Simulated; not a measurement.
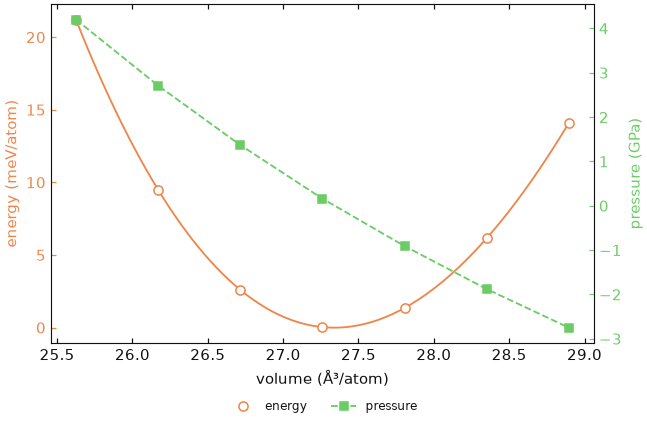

How it was computed, with an electronic-structure code: all-electron LAPW DFT, no spin polarisation; energies at scaled volumes of the given cell, shape and fractions fixed, counted from the fit's minimum, third-order Birch-Murnaghan fit. Level: PBEsol.

```tsv
setting	value
k mesh	7×7×6
occupations	Fermi–Dirac
smearing width	0.05 eV
potentials	all electron LAPW, scalar relativistic
program settings	basis error eV/atom 0.001
```

Cell as given: a = 4.366 Å, b = 4.366 Å, c = 4.954 Å, α = 90.00°, β = 90.00°, γ = 120.00°; 3 atoms.

**Figure.** Energy and pressure against volume for Se, space group P3_121 (No. 152).

A third-order Birch–Murnaghan fit gives V0 = 27.34 Å³/atom, B0 = 56.3 GPa and B′ = 4.4. The energy is 21.20 meV/atom at volume 25.63 Å³/atom and 14.09 meV/atom at 28.90 Å³/atom; the lowest computed point is at volume 27.26 Å³/atom (0.04 meV/atom), and no other minimum shows. The pressure falls from 4.20 GPa at volume 25.63 Å³/atom to −2.75 GPa at 28.90 Å³/atom, and changes sign near 27.34 Å³/atom.

Keep in mind: the atomic fractions, and in a volume scan the shape, are frozen while scaling, which makes layered, chain and framework solids too stiff.

Run time: a run of the PBEsol equation of state behind this (3 atoms in its input) took 3.5 min on 2 threads of Arm Neoverse V2. The host was shared with other jobs. The program was a development build.
